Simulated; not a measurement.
# MoS2: one change and its effect

System: MoS2 (Pm, 6 atoms in the cell).
Method of run 1: DFT PBE, scalar-relativistic, plane waves, PAW, no spin polarisation.

The structure derives from an entry of the Crystallography Open Database. Text and figures count atoms from 1; the logs count them from 0 in places.

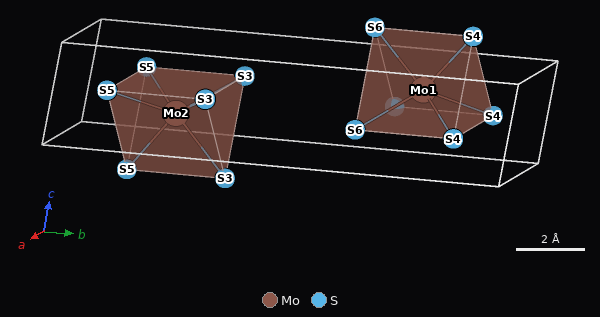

Fig. 1: The structure (polyhedral view of the cell of the calculation, set on other vectors, seen slightly off an axis; polyhedra are completed across the faces of the cell; atoms are numbered from 1 in the order of the input).

### The input, run 1
```yaml
crystal:
  lattice:
    - [3.1855822578, 0.0, 0.0]
    - [-1.5927911289, 2.7587951611, 0.0]
    - [0.0, 0.0, 14.5104515858]
  atoms:
    - { symbol: Mo, position: [0.3647247688, 0.6980581022, 0.25] }
    - { symbol: Mo, position: [0.6666666667, 0.3333333333, 0.75] }
    - { symbol: S, position: [0.3333333333, 0.6666666667, 0.6423151295] }
    - { symbol: S, position: [0.6666666667, 0.3333333333, 0.1423151295] }
    - { symbol: S, position: [0.3333333333, 0.6666666667, 0.8576848705] }
    - { symbol: S, position: [0.6666666667, 0.3333333333, 0.3576848705] }
basis:
  ecutwfc: 420
kpoints:
  mp_grid: { grid: [12, 12, 2] }
hamiltonian:
  xc: pbe
scf:
  occupations: { method: gaussian, width: 0.05 }
output:
  forces: true
  stress: true
  eigenvalues: true
```

Command:
```bash
dft run input.yaml --threads 1 --pin off --max-ram 2560MiB --backend cpu --events-out ev --progress --plain --runs-dir out
```

Hardware: 1 thread of Intel Xeon @ 2.50GHz (Skylake/Cascade Lake), 189 GiB of memory available, shared host.

### Output, shortened to warnings, some set-up lines, iterations and results (run 1)
```
Basis set: ecut = 420 eV, 2497 PW (Γ), exchange–correlation on 48×48×200 points (8 copies of the dense FFT grid, shifted against one another)
Symmetry: 2 space group operations
k-points: 148 of 288 (time reversal used)
Initial density: superposition of atomic densities (neutral atoms: chi_scale 0, normalization atom), corrected by the library's trained network
[...]
SCF iter   1: F=—  HF=-13525.530983 eV  |F-HF|=—  |Δ(HF+E_count)|=         —  Δρ=5.13e-3  dr2=1.78e-2  ethr=1.77e-3  ⟨swp⟩=7.9  Hψ=23727  notcnv=0
SCF iter   2: F=—  HF=-13525.538062 eV  |F-HF|=—  |Δ(HF+E_count)|=   7.08e-3  Δρ=2.90e-3  dr2=3.77e-3  ethr=3.42e-5  ⟨swp⟩=2.2  Hψ=9314  notcnv=0  defer=32
SCF iter   3: F=—  HF=-13525.542342 eV  |F-HF|=—  |Δ(HF+E_count)|=   4.28e-3  Δρ=1.20e-3  dr2=1.85e-3  ethr=7.26e-6  ⟨swp⟩=2.0  Hψ=6429  notcnv=0  defer=16
SCF iter   4: F=—  HF=-13525.543042 eV  |F-HF|=—  |Δ(HF+E_count)|=   6.99e-4  Δρ=1.59e-4  dr2=7.54e-5  ethr=3.56e-6  ⟨swp⟩=2.0  Hψ=6305  notcnv=0  defer=16
SCF iter   5: F=—  HF=-13525.543124 eV  |F-HF|=—  |Δ(HF+E_count)|=   8.21e-5  Δρ=7.77e-5  dr2=2.40e-5  ethr=1.45e-7  ⟨swp⟩=2.0  Hψ=7051  notcnv=0  defer=16
SCF iter   6: F=—  HF=-13525.543127 eV  |F-HF|=—  |Δ(HF+E_count)|=   3.48e-6  Δρ=6.41e-5  dr2=1.24e-5  ethr=4.61e-8  ⟨swp⟩=2.0  Hψ=6379  notcnv=0  defer=16
SCF iter   7: F=—  HF=-13525.543126 eV  |F-HF|=—  |Δ(HF+E_count)|=   9.74e-7  Δρ=1.56e-5  dr2=9.02e-7  ethr=2.39e-8  ⟨swp⟩=2.0  Hψ=6090  notcnv=0  defer=22
SCF iter   8: F=—  HF=-13525.543126 eV  |F-HF|=—  |Δ(HF+E_count)|=   1.72e-7  Δρ=4.83e-6  dr2=1.50e-7  ethr=1.73e-9  ⟨swp⟩=2.0  Hψ=6012  notcnv=0  defer=26
SCF iter   9: F=-13525.543126 eV  HF=-13525.543126 eV  |F-HF|=2.49e-8  |Δ(HF+E_count)|=   3.77e-9  Δρ=1.62e-6  dr2=3.38e-8  ethr=1.92e-10  ⟨swp⟩=8.3  Hψ=18102  notcnv=0
SCF 1 converged in 9 iterations: F = -13525.543126 eV  dr2 = 3.38e-8
SCF converged after 9 iterations
Free energy (F): -13525.543126 eV
Harris-Foulkes:  -13525.543126 eV  (|F-HF|=2.49e-8)
Internal energy: -13525.543126 eV  (E = F + TS)
E sigma→0 (E₀):  -13525.543126 eV
Fermi energy:    8.596007 eV
--- Per-component energies (eV) ---
  E_band       = -445.258386
  E_kinetic    = 1310.020723
  E_local      = -5577.023677  (includes V_loc(G=0)·N_el)
  E_nonlocal   = 398.215462
  E_hartree    = 2269.441324
  E_xc         = -756.136389
  E_vxc        = -808.773539  (∫ρ·V_xc dr)
  E_paw        = -8802.976534  (= ΣΔE_a)
  E_vpaw       = -306.581575  (= ΣTr[D̂ρ^β])
  E_aug_tail   = 0.000084  (compensation charges beyond the density's cutoff)
  E_ewald      = -2367.084118
  E_smearing   = -0.000000  (= −TS)
  E_closure    = -0.000000  (closes the sum)
  Σ components = -13525.543126   (vs F -13525.543126, Δ=0.00e0)
--- Forces (eV/Å), atoms counted from 1 ---
  atom   1  Mo    -0.94092780    -1.70765838     0.00000000
  atom   2  Mo     0.00018011     0.00027318    -0.00000000
  atom   3  S      0.00001269     0.00006093     0.00352752
  atom   4  S      0.47036178     0.85363288    -0.10799847
  atom   5  S      0.00001269     0.00006093    -0.00352752
  atom   6  S      0.47036178     0.85363288     0.10799847
  max |Σ_I F_I| component: 2.43e-6 eV/Å
--- Stress (GPa, compression-positive) ---
       -0.494419      -0.404063       0.000000
       -0.404063       0.801771       0.000000
        0.000000       0.000000       0.448478
  P = ⅓ Tr σ = 0.2519 GPa (2.519 kbar)
```

Run 2 used a changed input.

### The two runs side by side

| quantity | run 1 | run 2 |
| --- | --- | --- |
| outcome | converged | converged |
| free energy per atom (eV) | −2254.2572 | −2254.2725 |
| gap on the mesh (eV) | 1.41 | 1.41 |
| pressure (GPa) | 0.25 | 0.00 |
| largest force (eV/Å) | 1.950 | 0.491 |
| SCF iterations | 9 | 8 |
| irreducible k-points | 148 | 148 |
| plane waves at Γ | 2497 | 2497 |
| wall time (shared host) | 90 s | 83 s |

What was changed in the input?

The change (lines with − go, lines with + come):
```diff
-    - { symbol: Mo, position: [0.3647247688, 0.6980581022, 0.25] }
+    - { symbol: Mo, position: [0.3254854745, 0.6588188078, 0.25] }
```

With the same functional and potentials, run 2 lies 15.3 meV per atom lower. The pressure goes from 0.25 to 0.00 GPa. The largest force goes from 1.950 to 0.491 eV/Å. The SCF takes 8 iterations against 9.

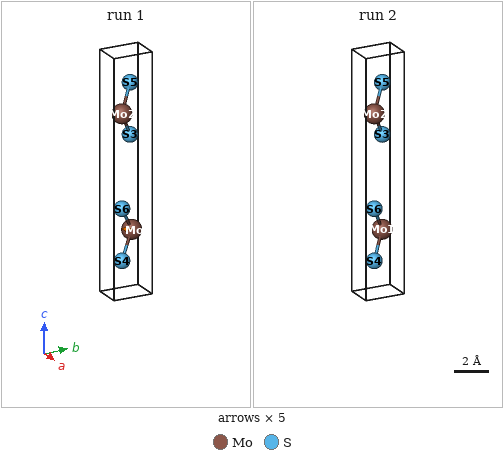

Fig. 2: The two input geometries at one scale (ball-and-stick view of the cell of the calculation, seen slightly off an axis). The orange arrows on the first give the shifts of the atoms relative to the cell, magnified 5 times. The largest move is that of Mo1, 0.12 Å. S stays in place. The cell doesn't change. Among the contacts that change: Mo1–S4 2.480 → 2.397 Å.

### Output, shortened to warnings, some set-up lines, iterations and results (run 2)
```
Basis set: ecut = 420 eV, 2497 PW (Γ), exchange–correlation on 48×48×200 points (8 copies of the dense FFT grid, shifted against one another)
Symmetry: 2 space group operations
k-points: 148 of 288 (time reversal used)
Initial density: superposition of atomic densities (neutral atoms: chi_scale 0, normalization atom), corrected by the library's trained network
[...]
SCF iter   1: F=—  HF=-13525.622042 eV  |F-HF|=—  |Δ(HF+E_count)|=         —  Δρ=5.08e-3  dr2=1.66e-2  ethr=1.77e-3  ⟨swp⟩=7.9  Hψ=23685  notcnv=0
SCF iter   2: F=—  HF=-13525.629626 eV  |F-HF|=—  |Δ(HF+E_count)|=   7.58e-3  Δρ=2.87e-3  dr2=3.56e-3  ethr=3.19e-5  ⟨swp⟩=2.3  Hψ=9288  notcnv=0  defer=29
SCF iter   3: F=—  HF=-13525.634023 eV  |F-HF|=—  |Δ(HF+E_count)|=   4.40e-3  Δρ=1.19e-3  dr2=1.70e-3  ethr=6.85e-6  ⟨swp⟩=2.0  Hψ=6436  notcnv=0  defer=29
SCF iter   4: F=—  HF=-13525.634765 eV  |F-HF|=—  |Δ(HF+E_count)|=   7.42e-4  Δρ=1.51e-4  dr2=6.43e-5  ethr=3.28e-6  ⟨swp⟩=2.0  Hψ=6340  notcnv=0  defer=29
SCF iter   5: F=—  HF=-13525.634844 eV  |F-HF|=—  |Δ(HF+E_count)|=   7.88e-5  Δρ=6.80e-5  dr2=1.76e-5  ethr=1.24e-7  ⟨swp⟩=2.0  Hψ=7099  notcnv=0  defer=29
SCF iter   6: F=—  HF=-13525.634846 eV  |F-HF|=—  |Δ(HF+E_count)|=   2.59e-6  Δρ=1.82e-5  dr2=7.73e-7  ethr=3.39e-8  ⟨swp⟩=2.0  Hψ=6386  notcnv=0  defer=29
SCF iter   7: F=—  HF=-13525.634847 eV  |F-HF|=—  |Δ(HF+E_count)|=   4.68e-7  Δρ=1.39e-5  dr2=5.65e-7  ethr=1.49e-9  ⟨swp⟩=2.0  Hψ=6870  notcnv=0  defer=29
SCF iter   8: F=-13525.634847 eV  HF=-13525.634847 eV  |F-HF|=2.54e-8  |Δ(HF+E_count)|=   3.36e-8  Δρ=4.54e-6  dr2=3.44e-8  ethr=1.92e-10  ⟨swp⟩=8.1  Hψ=21996  notcnv=0
SCF 1 converged in 8 iterations: F = -13525.634847 eV  dr2 = 3.44e-8
SCF converged after 8 iterations
Free energy (F): -13525.634847 eV
Harris-Foulkes:  -13525.634847 eV  (|F-HF|=2.54e-8)
Internal energy: -13525.634847 eV  (E = F + TS)
E sigma→0 (E₀):  -13525.634847 eV
Fermi energy:    8.598456 eV
--- Per-component energies (eV) ---
  E_band       = -445.280800
  E_kinetic    = 1309.778489
  E_local      = -5575.642221  (includes V_loc(G=0)·N_el)
  E_nonlocal   = 398.135556
  E_hartree    = 2268.850213
  E_xc         = -756.094025
  E_vxc        = -808.719421  (∫ρ·V_xc dr)
  E_paw        = -8802.940799  (= ΣΔE_a)
  E_vpaw       = -306.535892  (= ΣTr[D̂ρ^β])
  E_aug_tail   = 0.000082  (compensation charges beyond the density's cutoff)
  E_ewald      = -2367.722142
  E_smearing   = -0.000000  (= −TS)
  E_closure    = -0.000000  (closes the sum)
  Σ components = -13525.634847   (vs F -13525.634847, Δ=0.00e0)
--- Forces (eV/Å), atoms counted from 1 ---
  atom   1  Mo     0.24759746     0.42401535    -0.00000000
  atom   2  Mo    -0.00003993    -0.00007172     0.00000000
  atom   3  S     -0.00000839    -0.00001230     0.00355827
  atom   4  S     -0.12377060    -0.21195984    -0.00346031
  atom   5  S     -0.00000839    -0.00001230    -0.00355827
  atom   6  S     -0.12377060    -0.21195984     0.00346031
  max |Σ_I F_I| component: 6.39e-7 eV/Å
--- Stress (GPa, compression-positive) ---
        0.140909       0.092764      -0.000000
        0.092764      -0.186994      -0.000000
       -0.000000      -0.000000       0.039218
  P = ⅓ Tr σ = -0.0023 GPa (-0.023 kbar)
```
